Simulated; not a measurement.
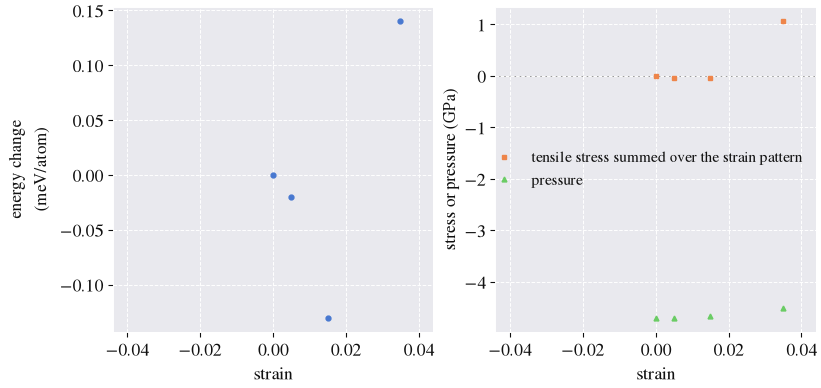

The plot gives the computed energy change, tensile stress summed over the strain pattern and pressure against strain for ZnCu, space group Pm-3m (No. 221).

The given structure:
```xyz
2
Lattice="2.9450 0.0000 0.0000 0.0000 2.9450 0.0000 0.0000 0.0000 2.9450" Properties=species:S:1:pos:R:3 pbc="T T T"
Zn    1.4725    1.4725    1.4725
Cu    0.0000    0.0000    0.0000
```

How it was computed, with an electronic-structure code: homogeneous strain of a crystal along one Voigt pattern with engineering shear, fractional coordinates fixed, by plane-wave density functional theory with PAW datasets, free energies less that of the undisturbed cell, pressure positive in compression; scalar-relativistic. Level: PBEsol, no spin polarisation.

wave cutoff 420 eV; k mesh 16×16×16; occupations Gaussian; smearing width 0.15 eV; k shift (0, 0, 0) (mesh steps); start as given; strain pattern (1, -1, 0, 0, 0, 0) (xx yy zz yz xz xy with engineering shear).

The points at strain −0.03, −0.01, 0.02 and 0.04 follow from computed ones by symmetry.

The points at strain −0.040, −0.030, −0.020, −0.010, 0.010, 0.020, 0.025, 0.030 and 0.040 are left out of the plot. What values does the calculation give there?

| strain | energy change (meV/atom) | tensile stress summed over the strain pattern (GPa) | pressure (GPa) |
| --- | --- | --- | --- |
| −0.040 | 0.49 | −1.373 | −4.435 |
| −0.030 | −0.10 | −0.701 | −4.556 |
| −0.020 | −0.20 | −0.073 | −4.636 |
| −0.010 | −0.07 | 0.054 | −4.681 |
| 0.010 | −0.07 | −0.054 | −4.681 |
| 0.020 | −0.20 | 0.073 | −4.636 |
| 0.025 | −0.20 | 0.336 | −4.601 |
| 0.030 | −0.10 | 0.701 | −4.556 |
| 0.040 | 0.49 | 1.373 | −4.435 |

Caveats: reference crystal is not relaxed.

Time and hardware: 9 of the runs behind this (PBEsol single point; inputs of 2 atoms) needed 9.9 to 21 s of wall time each (median 19 s), on one thread of Arm Neoverse N1 or Arm Neoverse V1. Launch command of the longest: `dft run input.yaml --threads 1 --pin off --max-ram 2560MiB --backend cpu --events-out ev --progress --plain --runs-dir out`. The hosts were shared with other jobs. The program was a development build.
